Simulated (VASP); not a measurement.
System YS (space group Fm-3m, No. 225); source of the atomic positions: coordinates from a relaxation with VASP Kohn-Sham DFT of a periodic cell, PBE0 with TS, VASP PAW PBE potentials, materialsproject in VASP 6.6.1.

```cif
data_structure
_symmetry_space_group_name_H-M 'Fm-3m'
_symmetry_Int_Tables_number 225
_cell_length_a 5.4228
_cell_length_b 5.4228
_cell_length_c 5.4228
_cell_angle_alpha 90.000
_cell_angle_beta 90.000
_cell_angle_gamma 90.000
_cell_volume 159.47
loop_
_atom_site_label
_atom_site_type_symbol
_atom_site_symmetry_multiplicity
_atom_site_Wyckoff_symbol
_atom_site_fract_x
_atom_site_fract_y
_atom_site_fract_z
_atom_site_occupancy
Y1 Y 4 a 0.00000 0.00000 0.00000 1
S1 S 4 b 0.50000 0.00000 0.00000 1
```

Describe the stacking along [111], naming the columns A, B, C as they first turn up.

Y(A) – S(B) – Y(C) – S(A) – Y(B) – S(C) (six layers in 9.39 Å).

S layers alone: BAC, the cubic close-packed type.

Y: three octahedral sites, counted in one hexagonal cell.

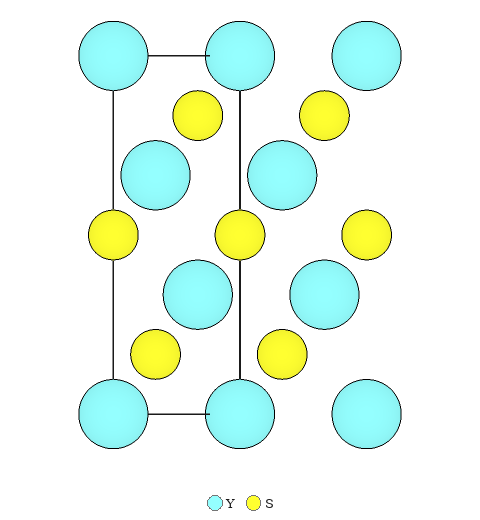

The picture looks along a close-packed row of the hexagonal mesh; [111] points upwards. Every atom sits on one of the three columns of the mesh; call them A, B, C in the order in which they first turn up. The box is the hexagonal cell of the face-centred cubic lattice. The sequence starts with the first layer at or above the cell's origin.

The VASP run behind this (2 atoms in its input) took 21 min of wall time on one MPI rank of Intel Xeon Platinum 8488C (Sapphire Rapids). Command: `mpirun -np 1 vasp_std > vasp.out`. The host was shared with other jobs, which can slow a run.
